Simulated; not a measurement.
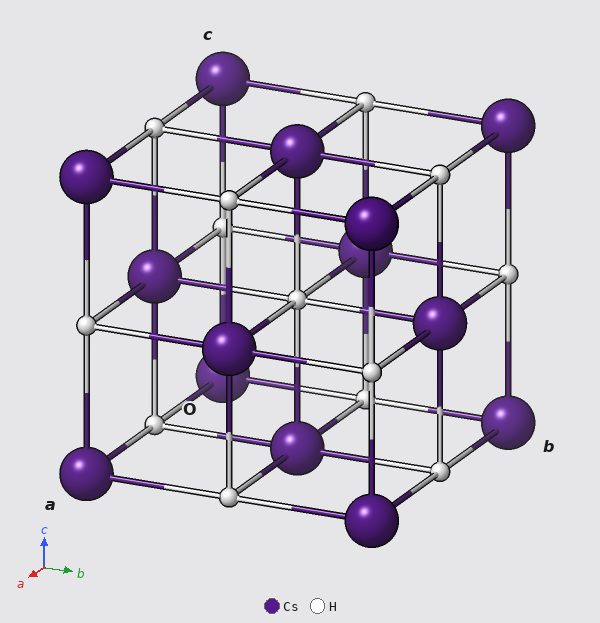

Crystal: CsH, a calculation's input that goes back to an entry of the Crystallography Open Database (an earlier step may have relaxed or displaced it). One unit cell is drawn above. Symmetry computed with spglib at a tolerance of 0.002 Å; standard conventional cell.

```yaml
crystal:
  lattice:
    - [6.37600, 0.00000, 0.00000]
    - [0.00000, 6.37600, 0.00000]
    - [0.00000, 0.00000, 6.37600]
  atoms:
    - { symbol: Cs, position: [0.00000, 0.00000, 0.00000] }
    - { symbol: H, position: [0.50000, 0.00000, 0.00000] }
    - { symbol: Cs, position: [0.00000, 0.50000, 0.50000] }
    - { symbol: H, position: [0.50000, 0.50000, 0.50000] }
    - { symbol: Cs, position: [0.50000, 0.00000, 0.50000] }
    - { symbol: H, position: [0.00000, 0.00000, 0.50000] }
    - { symbol: Cs, position: [0.50000, 0.50000, 0.00000] }
    - { symbol: H, position: [0.00000, 0.50000, 0.00000] }
```

What is its point group?

m-3m (Oh), order 48, cubic system: three fourfold axes, four threefold axes, six twofold axes, nine mirror planes, an inversion centre.

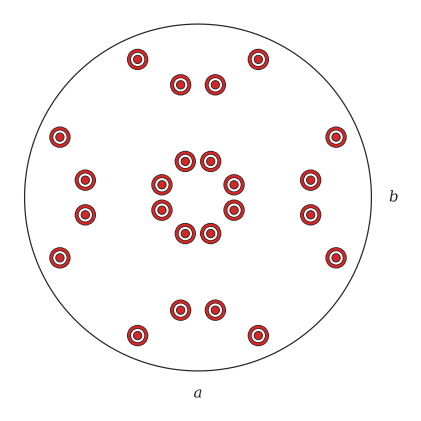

Stereographic projection: filled dots lie in the upper hemisphere, open rings in the lower. The poles are one general form. The c axis points at the viewer.

What does this class allow?

Class m-3m is centrosymmetric, so neither piezoelectric nor pyroelectric; it is not chiral. Its Laue class is m-3m.

Run time: the PBE single point behind this (2 atoms in its input) took 1.5 s on one thread (processor not recorded). The command was `dft run input.yaml --threads 1 --pin off --max-ram 1228MiB --backend cpu --events-out ev --progress --plain --runs-dir out`. The program was a development build.
